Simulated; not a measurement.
# TiAl15As16 (cell charge +1, with a compensating background) (cell with a defect): what the fields show

Input file:

```
crystal:
  lattice:
    - [-5.7279123196, 5.7279123196, -5.7279123196]
    - [-5.7279123196, -5.7279123196, 5.7279123196]
    - [5.7279123196, 5.7279123196, 5.7279123196]
  atoms:
    - { symbol: Ti, position: [0.75, 0.75, 0.5], spin: 2.0 }
    - { symbol: Al, position: [0.4984863098, 0.0009691507, 0.5] }
    - { symbol: Al, position: [0.4984863098, 0.75, 0.7509691507] }
    - { symbol: Al, position: [0.25, 0.25, 0.5] }
    - { symbol: Al, position: [0.2524828409, 0.0015136902, 0.7515136902] }
    - { symbol: Al, position: [0.25, 0.75, 0.0] }
    - { symbol: Al, position: [0.0009691507, 0.4984863098, 0.5] }
    - { symbol: Al, position: [0.0015136902, 0.2524828409, 0.7515136902] }
    - { symbol: Al, position: [0.0015136902, 0.0015136902, 0.0024828409] }
    - { symbol: Al, position: [0.0009691507, 0.75, 0.2484863098] }
    - { symbol: Al, position: [0.75, 0.4984863098, 0.7509691507] }
    - { symbol: Al, position: [0.75, 0.25, 0.0] }
    - { symbol: Al, position: [0.75, 0.0009691507, 0.2484863098] }
    - { symbol: Al, position: [0.4990308493, 0.4990308493, -0.0024828409] }
    - { symbol: Al, position: [0.4990308493, 0.2475171591, 0.2490308493] }
    - { symbol: Al, position: [0.2475171591, 0.4990308493, 0.2490308493] }
    - { symbol: As, position: [0.0045552029, 0.0045552029, 0.7545552029] }
    - { symbol: As, position: [0.75, 0.2488910139, 0.7502241819] }
    - { symbol: As, position: [0.75, 0.0002241819, -0.0011089861] }
    - { symbol: As, position: [0.4997758181, 0.4997758181, 0.7486668321] }
    - { symbol: As, position: [0.5013331679, 0.2511089861, 0.0011089861] }
    - { symbol: As, position: [0.4997758181, -0.0013331679, 0.2497758181] }
    - { symbol: As, position: [0.2488910139, 0.75, 0.7502241819] }
    - { symbol: As, position: [0.2511089861, 0.5013331679, 0.0011089861] }
    - { symbol: As, position: [0.2511089861, 0.2511089861, 0.2513331679] }
    - { symbol: As, position: [0.2488910139, 0.0002241819, 0.5] }
    - { symbol: As, position: [0.0002241819, 0.75, -0.0011089861] }
    - { symbol: As, position: [-0.0013331679, 0.4997758181, 0.2497758181] }
    - { symbol: As, position: [0.0002241819, 0.2488910139, 0.5] }
    - { symbol: As, position: [0.75, 0.75, 0.2454447971] }
    - { symbol: As, position: [0.75, 0.4954447971, 0.5] }
    - { symbol: As, position: [0.4954447971, 0.75, 0.5] }
  host:
    lattice:
      - [0.0, 2.8639561598, 2.8639561598]
      - [2.8639561598, 0.0, 2.8639561598]
      - [2.8639561598, 2.8639561598, 0.0]
    atoms:
      - { symbol: Al, position: [0.0, 0.0, 0.0] }
      - { symbol: As, position: [0.75, 0.75, 0.75] }
total_charge: 1
basis:
  ecutwfc: 420
  xc_grid: 2
kpoints:
  mp_grid: { grid: [2, 2, 2], shift: [0.5, 0.5, 0.5] }
hamiltonian:
  xc: pbe
scf:
  occupations: { method: gaussian, width: 0.01 }
output:
  forces: true
  stress: false
  eigenvalues: true
  populations: true
  charged_corrections:
    defect_position: [0.75, 0.75, 0.5]
    epsilon: [[11.5641, 0.0, 0.0], [0.0, 11.5641, 0.0], [0.0, 0.0, 11.5641]]
  write_density: true
  write_potential: true
  elf: true
  volumetric_format: npy
magnetization:
  spin_polarized: true
relax:
  adjacent_minimum: "off"
  f_tol: 0.025
  max_steps: 45
```

Command:

```sh
dft run input.yaml --threads 4 --pin off --max-ram 6144MiB --backend cpu --events-out ev --progress --plain --runs-dir out
```

The fields are those of the relaxed geometry.

The program warned that a starting moment wasn't kept; spin-polarised, but the moments vanished.

Level of theory: DFT PBE, scalar-relativistic, plane waves, PAW.

The density is the valence pseudo-density of a PAW calculation; it isn't the true density close to the nuclei.

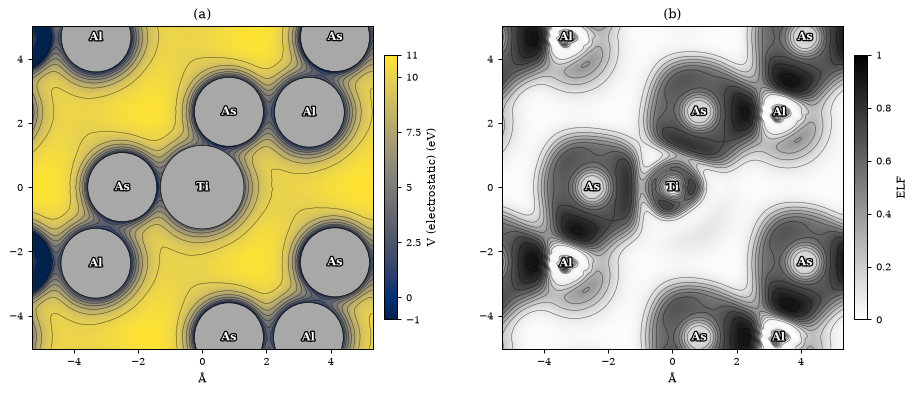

Figure 1. (a) electrostatic potential energy of an electron; (b) ELF on the (101̄) plane of the calculation cell. Grey discs cover the atomic cores in the potential map.

Q: What does the map show?

A:
- Atoms in the plane: Ti, Al and As.
- Al–As (2.48 Å): the ELF peaks at about 0.90 between the atoms (a covalent bond).
- Ti–As (2.49 Å): the ELF peaks at about 0.80 between the atoms.
- The features right at Ti lie inside the PAW spheres, where the map follows smoothed inner orbitals and isn't to be read closely.
- Outside the cores the potential energy rises away from the atoms and is highest about 2.4 Å from the nearest atoms; its zero is arbitrary.

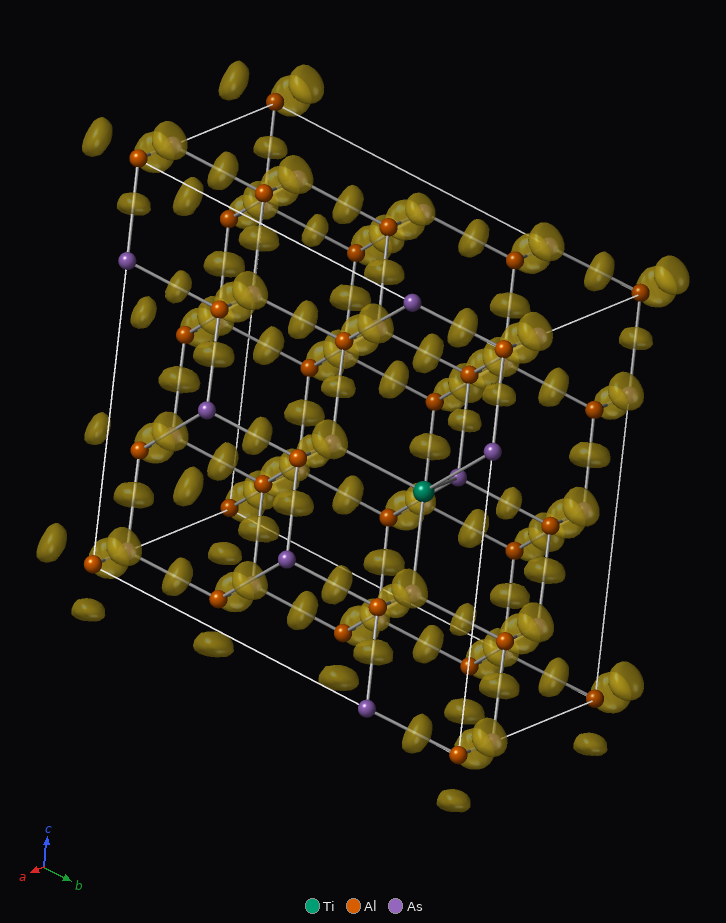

Figure 2. Isosurface of the ELF at 0.85 (yellow), seen slightly off an axis. Only the valence region is drawn (cores and ρ < 0.01 e/Å³ removed). Sticks mark near contacts.

Q: Where are the electrons localised?

A: At this value the surface marks out 60 regions between bonded Al–As atoms (shared pairs), counted in one cell of 32 atoms. Any copies at cell faces, edges or corners count once. Profiles from the grid: Al–As (2.47 Å): the ELF peaks at about 0.95 between the atoms: a covalent bond.

Q: Does the calculation make it a metal, or give it a gap?

A: It is gapped, with a Kohn–Sham gap of 1.3 eV at the computed k-points (the band edges may lie off the mesh, which would make the gap smaller).

Time and hardware: a run of the PBE relaxation behind this (32 atoms in its input) took 95 s of wall time on 4 threads of Arm Neoverse V2, with a peak memory of 2.7 GiB. The machine was shared with other jobs. The program was a development build.
